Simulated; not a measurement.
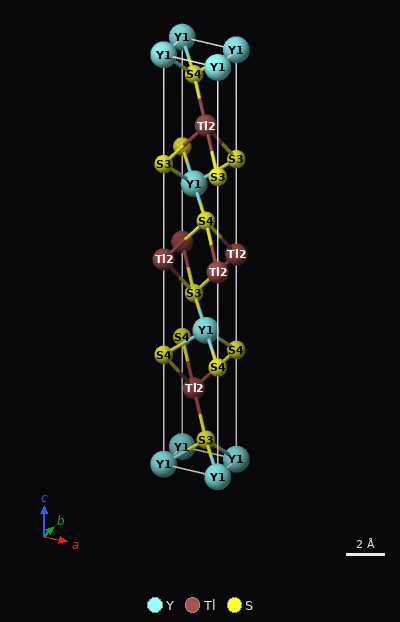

*The input geometry (ball-and-stick view of the cell 3 times as large as that of the calculation, set on its symmetry axes, seen slightly off an axis; atoms are numbered from 1 in the order of the input).*

Near neighbours in the crystal (not all of them lie inside the picture): Y has 6 S at 2.76 Å; Tl has 6 S at 3.24 Å; S has 3 Tl at 3.24 Å and 3 Y at 2.76 Å.

**Single-point calculation, with input and output: YTlS₂**

YTlS₂ (4 atoms in the cell), set up with DFT, r2SCAN, all-electron LAPW.

The structure derives from a Materials Project entry.

Input file
```yaml
crystal:
  lattice:
    - [2.009912789, 1.1604236898, 7.48821955]
    - [-2.009912789, 1.1604236898, 7.48821955]
    - [0.0, -2.3208473795, 7.48821955]
  atoms:
    - { symbol: "Y", position: [0.0, 0.0, 0.0] }
    - { symbol: Tl, position: [0.5, 0.5, 0.5] }
    - { symbol: S, position: [0.73286528, 0.73286528, 0.73286528] }
    - { symbol: S, position: [0.26713472, 0.26713472, 0.26713472] }
kpoints:
  mp_grid: { grid: [7, 7, 7], kspacing: 0.3 }
  band_path:
    path:
      - [0.0, 0.0, 0.0]
      - [0.5, 0.5, 0.5]
      - [0.817323575, 0.182676425, 0.5]
      - [0.5, -0.182676425, 0.182676425]
      - [0.5, 0.0, 0.0]
      - [0.0, 0.0, 0.0]
      - [0.3413382125, -0.3413382125, 0.0]
      - [0.6586617875, 0.0, 0.3413382125]
      - [0.5, 0.0, 0.5]
    npoints: 14
scf:
  occupations: { method: fermi_dirac, width: 0.01 }
  max_iter: 100
hamiltonian:
  xc: r2scan
  pseudopotentials: { kind: all_electron, lapw: { basis_error: 0.001 } }
output:
  forces: true
  stress: true
  eigenvalues: true
  populations: true
```

Run as:
```bash
dft run input.yaml --threads 1 --pin off --max-ram 4096MiB --backend cpu --events-out ev --progress --plain --runs-dir out
```

Output
```
Error: invalid value for `kpoints.mp_grid.kspacing`: mutually exclusive with `grid` — set one or the other
```

Outcome

```json
{"quantity": "outcome", "value": "refused by the program"}
{"quantity": "space group (tolerance 0.01 Å)", "value": "R-3m (166)"}
{"quantity": "hardware", "value": "1 thread of Intel Xeon @ 2.50GHz (Skylake/Cascade Lake), 96 GiB of memory available, shared host"}
```

A setting was made wrong on purpose: a mesh with a zero or a mesh and a spacing (`kpoints.mp_grid.kspacing`). The program refused the input: “invalid value for `kpoints.mp_grid.kspacing`: mutually exclusive with `grid` — set one or the other”

Time and hardware: the run behind this (4 atoms in its input) lasted 0.75 s of wall time on one thread of Intel Xeon Platinum 8259CL (Skylake/Cascade Lake). The machine was shared, and the program was a development build.
